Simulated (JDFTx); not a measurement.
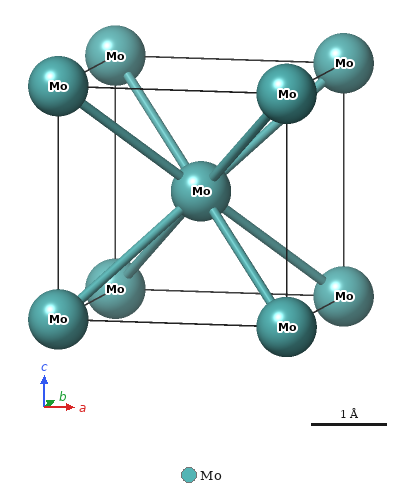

The input geometry (ball-and-stick view of the cell 2 times as large as that of the calculation, set on its symmetry axes, seen slightly off an axis). An atom can appear more than once, as a periodic image.

Run report: Mo, geometry relaxation (part 1 of 2)

Mo (Im-3m, 1 atom in the cell), computed with Kohn-Sham DFT of a periodic cell, BLYP, SG15-PBE-1.2, no spin polarisation (JDFTx 1.7.0 (patched build)).

The structure derives from a Materials Project entry.

**What the program printed**
```
*************** JDFTx 1.7.0 (patched build) ***************

Input parsed successfully to the following command list (including defaults):
[... the input with its defaults ...]

---------- Setting up symmetries ----------

Found 48 point-group symmetries of the bravais lattice
Found 48 space-group symmetries with basis
Applied RMS atom displacement 0 bohrs to make symmetries exact.

---------- Initializing the Grid ----------
R =
[     -2.99297      2.99297      2.99297  ]
[      2.99297     -2.99297      2.99297  ]
[      2.99297      2.99297     -2.99297  ]
unit cell volume = 107.242
G =
[ -7.29365e-18    1.04966    1.04966  ]
[    1.04966 -7.29365e-18    1.04966  ]
[    1.04966    1.04966 -7.29365e-18  ]
Minimum fftbox size, Smin = [  32  32  32  ]
Chosen fftbox size, S = [  32  32  32  ]

---------- Exchange Correlation functional ----------
Initialized LibXC exchange functional 'Becke 88'
Initialized LibXC correlation functional 'Lee, Yang & Parr'

---------- Setting up pseudopotentials ----------
Width of ionic core gaussian charges (only for fluid interactions / plotting) set to 0

Reading pseudopotential file 'pseudo/Mo.upf':
  'Mo' pseudopotential, 'PBE' functional
  Generated using ONCVPSP code by D. R. Hamann
  14 valence electrons, 0 orbitals, 6 projectors, 602 radial grid points, with lMax = 2
  Core radius for overlap checks: 2.33 bohrs.

Initialized 1 species with 1 total atoms.

Folded 1 k-points by 6x6x6 to 216 k-points.

---------- Setting up k-points, bands, fillings ----------
Reduced to 16 k-points under symmetry.
Computing the number of bands and number of electrons
Calculating initial fillings.
nElectrons:  14.000000   nBands: 13   nStates: 16

----- Setting up reduced wavefunction bases (one per k-point) -----
average nbasis = 1295.218 , ideal nbasis = 1295.833

---------- Setting up ewald sum ----------
Optimum gaussian width for ewald sums = 1.868743 bohr.
Real space sum over 2197 unit cells with max indices [  6  6  6  ]
Reciprocal space sum over 2197 terms with max indices [  6  6  6  ]

---------- Allocating electronic variables ----------
Initializing wave functions:  (No orbitals for LCAO)  bandwidth-limited random numbers

--------- Lattice Minimization ---------

Setting the auxilliary hamiltonian equal to the subspace hamiltonian.

-------- Electronic minimization -----------
Will mix electronic density at each iteration.
	FillingsUpdate:  mu: +1.306721544  nElectrons: 14.000000
	FillingsUpdate:  mu: -0.198699848  nElectrons: 14.000000
SCF: Cycle:  0   F: -64.406208801425052   dF: -1.364e+01   |Residual|: 2.816e+00   |deigs|: 1.529e+00
	FillingsUpdate:  mu: +0.345731737  nElectrons: 14.000000
SCF: Cycle:  1   F: -65.937406630616067   dF: -1.531e+00   |Residual|: 1.611e+00   |deigs|: 6.612e-01
	FillingsUpdate:  mu: +0.964051429  nElectrons: 14.000000
SCF: Cycle:  2   F: -67.301358044224145   dF: -1.364e+00   |Residual|: 1.209e+00   |deigs|: 8.689e-01
	FillingsUpdate:  mu: +0.798720826  nElectrons: 14.000000
SCF: Cycle:  3   F: -68.442996390109741   dF: -1.142e+00   |Residual|: 1.686e-01   |deigs|: 3.187e-01
	FillingsUpdate:  mu: +0.708678912  nElectrons: 14.000000
SCF: Cycle:  4   F: -68.307729064082892   dF: +1.353e-01   |Residual|: 3.980e-01   |deigs|: 1.433e-01
	FillingsUpdate:  mu: +0.779983174  nElectrons: 14.000000
SCF: Cycle:  5   F: -68.460408119207543   dF: -1.527e-01   |Residual|: 4.362e-02   |deigs|: 1.128e-01
	FillingsUpdate:  mu: +0.780257483  nElectrons: 14.000000
SCF: Cycle:  6   F: -68.461054674153516   dF: -6.466e-04   |Residual|: 2.218e-02   |deigs|: 1.888e-03
	FillingsUpdate:  mu: +0.782443166  nElectrons: 14.000000
SCF: Cycle:  7   F: -68.461263445408505   dF: -2.088e-04   |Residual|: 3.597e-03   |deigs|: 4.025e-03
	FillingsUpdate:  mu: +0.783076475  nElectrons: 14.000000
SCF: Cycle:  8   F: -68.461252496513964   dF: +1.095e-05   |Residual|: 4.673e-03   |deigs|: 8.803e-04
	FillingsUpdate:  mu: +0.781994527  nElectrons: 14.000000
SCF: Cycle:  9   F: -68.461265498091919   dF: -1.300e-05   |Residual|: 1.211e-03   |deigs|: 1.494e-03
	FillingsUpdate:  mu: +0.782375313  nElectrons: 14.000000
SCF: Cycle: 10   F: -68.461266322298684   dF: -8.242e-07   |Residual|: 5.851e-04   |deigs|: 5.171e-04
	FillingsUpdate:  mu: +0.782268257  nElectrons: 14.000000
SCF: Cycle: 11   F: -68.461266549761149   dF: -2.275e-07   |Residual|: 2.002e-04   |deigs|: 1.536e-04
	FillingsUpdate:  mu: +0.782191743  nElectrons: 14.000000
SCF: Cycle: 12   F: -68.461266449593978   dF: +1.002e-07   |Residual|: 3.527e-04   |deigs|: 1.090e-04
	FillingsUpdate:  mu: +0.782268281  nElectrons: 14.000000
SCF: Cycle: 13   F: -68.461266559992765   dF: -1.104e-07   |Residual|: 9.391e-06   |deigs|: 1.070e-04
	FillingsUpdate:  mu: +0.782268550  nElectrons: 14.000000
SCF: Cycle: 14   F: -68.461266561799405   dF: -1.807e-09   |Residual|: 1.564e-05   |deigs|: 3.728e-07
	FillingsUpdate:  mu: +0.782268637  nElectrons: 14.000000
SCF: Cycle: 15   F: -68.461266561957260   dF: -1.579e-10   |Residual|: 1.877e-05   |deigs|: 2.172e-07
	FillingsUpdate:  mu: +0.782269040  nElectrons: 14.000000
SCF: Cycle: 16   F: -68.461266562010294   dF: -5.303e-11   |Residual|: 2.125e-05   |deigs|: 4.947e-07
SCF: Converged (|Delta E|<1.000000e-09 for 2 iters).

Setting wave functions to eigenvectors of Hamiltonian
# Lattice vectors:
R =
[     -2.99297      2.99297      2.99297  ]
[      2.99297     -2.99297      2.99297  ]
[      2.99297      2.99297     -2.99297  ]
unit cell volume = 107.242

# Strain tensor in Cartesian coordinates:
[            0            0            0  ]
[            0            0            0  ]
[            0            0            0  ]

# Stress tensor in Cartesian coordinates [Eh/a0^3]:
[ -0.000263188            0            0  ]
[            0 -0.000263188            0  ]
[            0            0 -0.000263188  ]

# Ionic positions in lattice coordinates:
ion Mo   0.000000000000000   0.000000000000000   0.000000000000000 1

# Forces in Cartesian coordinates:
force Mo  -0.000000000000000  -0.000000000000000  -0.000000000000000 1

# Energy components:
   Eewald =      -59.5805255557201789
       EH =        9.3307294402997822
     Eloc =      -37.0993384034009850
      Enl =        5.2302159468156777
      Exc =       -7.7132733926269488
       KE =       21.3709551197744325
-------------------------------------
     Etot =      -68.4612368448582203
       TS =        0.0000297171520790
-------------------------------------
        F =      -68.4612665620102945

LatticeMinimize: Iter:   0  F: -68.461266562010294  |grad|_K:  1.029e-02

-------- Electronic minimization -----------
Will mix electronic density at each iteration.
	FillingsUpdate:  mu: +0.782269040  nElectrons: 14.000000
	FillingsUpdate:  mu: +0.777341414  nElectrons: 14.000000
SCF: Cycle:  0   F: -68.461301000964113   dF: -5.978e-05   |Residual|: 9.645e-03   |deigs|: 1.086e-05
	FillingsUpdate:  mu: +0.778580831  nElectrons: 14.000000
SCF: Cycle:  1   F: -68.461359507791727   dF: -5.851e-05   |Residual|: 3.271e-03   |deigs|: 1.903e-03
	FillingsUpdate:  mu: +0.779017516  nElectrons: 14.000000
SCF: Cycle:  2   F: -68.461365088124182   dF: -5.580e-06   |Residual|: 5.136e-04   |deigs|: 7.311e-04
	FillingsUpdate:  mu: +0.778911018  nElectrons: 14.000000
SCF: Cycle:  3   F: -68.461365348590533   dF: -2.605e-07   |Residual|: 1.509e-04   |deigs|: 1.323e-04
	FillingsUpdate:  mu: +0.778928246  nElectrons: 14.000000
SCF: Cycle:  4   F: -68.461365399025780   dF: -5.044e-08   |Residual|: 3.988e-05   |deigs|: 2.786e-05
	FillingsUpdate:  mu: +0.778924818  nElectrons: 14.000000
SCF: Cycle:  5   F: -68.461365406253790   dF: -7.228e-09   |Residual|: 4.383e-05   |deigs|: 6.326e-06
	FillingsUpdate:  mu: +0.778928640  nElectrons: 14.000000
SCF: Cycle:  6   F: -68.461365408784062   dF: -2.530e-09   |Residual|: 7.355e-05   |deigs|: 2.440e-06
	FillingsUpdate:  mu: +0.778928522  nElectrons: 14.000000
SCF: Cycle:  7   F: -68.461365410005001   dF: -1.221e-09   |Residual|: 2.050e-05   |deigs|: 3.213e-06
	FillingsUpdate:  mu: +0.778929000  nElectrons: 14.000000
SCF: Cycle:  8   F: -68.461365410279882   dF: -2.749e-10   |Residual|: 2.656e-05   |deigs|: 3.324e-06
	FillingsUpdate:  mu: +0.778928927  nElectrons: 14.000000
SCF: Cycle:  9   F: -68.461365410376430   dF: -9.655e-11   |Residual|: 2.325e-05   |deigs|: 4.201e-07
SCF: Converged (|Delta E|<1.000000e-09 for 2 iters).

Setting wave functions to eigenvectors of Hamiltonian
# Lattice vectors:
R =
[     -2.99671      2.99671      2.99671  ]
[      2.99671     -2.99671      2.99671  ]
[      2.99671      2.99671     -2.99671  ]
unit cell volume = 107.645

# Strain tensor in Cartesian coordinates:
[   0.00125041            0            0  ]
[            0   0.00125041            0  ]
[            0            0   0.00125041  ]

# Stress tensor in Cartesian coordinates [Eh/a0^3]:
[ -0.000228291            0            0  ]
[            0 -0.000228291            0  ]
[            0            0 -0.000228291  ]

# Ionic positions in lattice coordinates:
ion Mo   0.000000000000000   0.000000000000000   0.000000000000000 1

# Forces in Cartesian coordinates:
force Mo  -0.000000000000000   0.000000000000000   0.000000000000000 1

# Energy components:
   Eewald =      -59.5061182683796446
       EH =        9.3596252437032810
     Eloc =      -37.1981908256670550
      Enl =        5.2296800389679747
      Exc =       -7.7111377016474272
       KE =       21.3648063488778490
-------------------------------------
     Etot =      -68.4613351641450265
       TS =        0.0000302462314059
-------------------------------------
        F =      -68.4613654103764304

LatticeMinimize: Iter:   1  F: -68.461365410376430  |grad|_K:  8.959e-03  alpha:  1.000e+00  linmin: -1.000e+00

-------- Electronic minimization -----------
Will mix electronic density at each iteration.
	FillingsUpdate:  mu: +0.778928927  nElectrons: 14.000000
	FillingsUpdate:  mu: +0.747327496  nElectrons: 14.000000
SCF: Cycle:  0   F: -68.458933654607989   dF: -2.338e-03   |Residual|: 6.201e-02   |deigs|: 4.466e-04
	FillingsUpdate:  mu: +0.755551079  nElectrons: 14.000000
SCF: Cycle:  1   F: -68.461462983172510   dF: -2.529e-03   |Residual|: 2.038e-02   |deigs|: 1.248e-02
	FillingsUpdate:  mu: +0.758306717  nElectrons: 14.000000
SCF: Cycle:  2   F: -68.461681509106867   dF: -2.185e-04   |Residual|: 3.125e-03   |deigs|: 4.574e-03
	FillingsUpdate:  mu: +0.757723233  nElectrons: 14.000000
SCF: Cycle:  3   F: -68.461685001546584   dF: -3.492e-06   |Residual|: 6.527e-04   |deigs|: 6.897e-04
	FillingsUpdate:  mu: +0.757765408  nElectrons: 14.000000
SCF: Cycle:  4   F: -68.461685264267075   dF: -2.627e-07   |Residual|: 4.043e-04   |deigs|: 1.200e-04
	FillingsUpdate:  mu: +0.757749742  nElectrons: 14.000000
SCF: Cycle:  5   F: -68.461685343197175   dF: -7.893e-08   |Residual|: 7.875e-05   |deigs|: 4.365e-05
	FillingsUpdate:  mu: +0.757743726  nElectrons: 14.000000
SCF: Cycle:  6   F: -68.461685352923325   dF: -9.726e-09   |Residual|: 4.373e-05   |deigs|: 1.579e-05
	FillingsUpdate:  mu: +0.757741177  nElectrons: 14.000000
SCF: Cycle:  7   F: -68.461685355323141   dF: -2.400e-09   |Residual|: 1.205e-05   |deigs|: 1.784e-06
	FillingsUpdate:  mu: +0.757743607  nElectrons: 14.000000
SCF: Cycle:  8   F: -68.461685356158426   dF: -8.353e-10   |Residual|: 4.905e-06   |deigs|: 3.550e-06
	FillingsUpdate:  mu: +0.757743581  nElectrons: 14.000000
SCF: Cycle:  9   F: -68.461685356370083   dF: -2.117e-10   |Residual|: 3.215e-06   |deigs|: 2.438e-07
SCF: Converged (|Delta E|<1.000000e-09 for 2 iters).

Setting wave functions to eigenvectors of Hamiltonian
# Lattice vectors:
R =
[     -3.02086      3.02086      3.02086  ]
[      3.02086     -3.02086      3.02086  ]
[      3.02086      3.02086     -3.02086  ]
unit cell volume = 110.269

# Strain tensor in Cartesian coordinates:
[   0.00932163            0            0  ]
[            0   0.00932163            0  ]
[            0            0   0.00932163  ]

# Stress tensor in Cartesian coordinates [Eh/a0^3]:
[ -2.00854e-05            0            0  ]
[            0 -2.00854e-05            0  ]
[            0            0 -2.00854e-05  ]

# Ionic positions in lattice coordinates:
ion Mo   0.000000000000000   0.000000000000000   0.000000000000000 1

# Forces in Cartesian coordinates:
force Mo  -0.000000000000000  -0.000000000000000  -0.000000000000000 1

# Energy components:
   Eewald =      -59.0302673215084610
       EH =        9.5458476672803680
     Eloc =      -37.8320728031441575
      Enl =        5.2261711741920847
      Exc =       -7.6976132277953617
       KE =       21.3262829381007393
```

The command was `jdftx -c 1 -i Mo.in -o Mo.out`.
